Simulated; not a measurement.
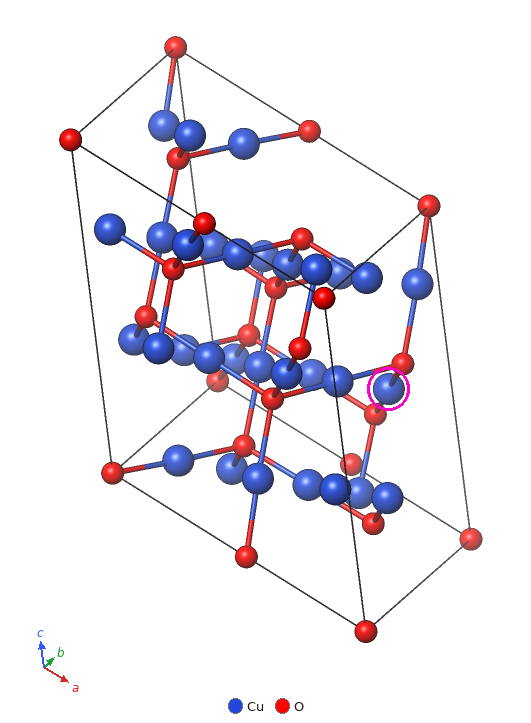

A ball-and-stick rendering, viewed slightly off an axis. The wireframe shows the simulation cell.

The composition is Cu$_{27}$O$_{14}$.

**In how many dimensions do the bonds extend?**

The bonds build a three-dimensional framework.

**What element is marked by the ring, and how is it coordinated?**

It is a copper atom, bonded to two O in a linear arrangement.

The starting point was a structure listed in the Materials Project, repeated into a supercell with a point defect put in. The atoms were relaxed in a fixed cell with the program, DFT PBE, scalar-relativistic, plane waves, PAW.

Cost: the PBE relaxation behind this (41 atoms in its input) needed 52 min of wall time on 4 threads of Intel Xeon at 2.7 GHz, with a peak memory of 6.2 GiB. The host was shared with other jobs. The program was a development build.
